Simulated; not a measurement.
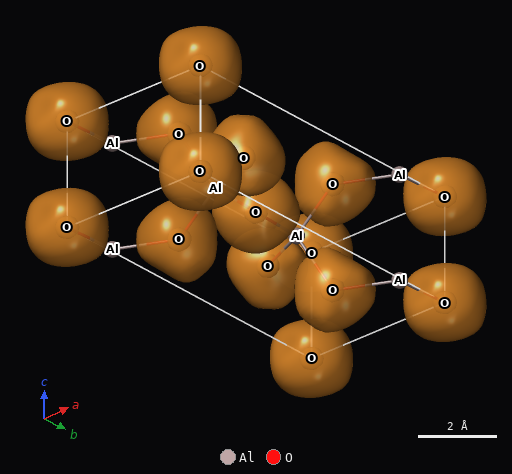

The picture shows: Al₂O₃. Isosurface of the ELF at 0.6 (orange), seen at an oblique angle. Core shells and regions of very low density are left out. Sticks mark near contacts.

Space group Pnnm; a cell that goes back to a database of computed crystals (as listed there, or changed since), not necessarily the ambient phase; computed pressure about −7 GPa in this cell.

Level of theory: Kohn-Sham DFT of a periodic cell, LDA, built-in PAW.

**What do the ELF domains correspond to?**

The surface consists of six regions on O in which the atom's valence shell and bonds are merged, counted in one cell of 10 atoms. Regions shared between cells count once.

Values along some short contacts:
Al–O (1.68 Å): the ELF peaks at about 0.85 in the valence shell of O, 0.7 Å from its nucleus, and is about 0.80 at the midpoint. Al–O (1.82 Å): the ELF peaks at about 0.85 in the valence shell of O, 0.7 Å from its nucleus, and is about 0.85 at the midpoint.

**Does the calculation make it a metal, or give it a gap?**

It is gapped, with a Kohn–Sham gap of 3.4 eV at the computed k-points, an upper bound to the gap of this method.

Run time: a run of the LDA band structure behind this (10 atoms in its input) needed 13 s of wall time on 4 threads of Arm Neoverse V2, with a peak memory of 0.68 GiB. The command was `dft run input.yaml --threads 4 --pin off --max-ram 11264MiB --backend cpu --events-out ev --progress --plain --runs-dir out`. The host was shared, so the time is rough. The program was a development build.
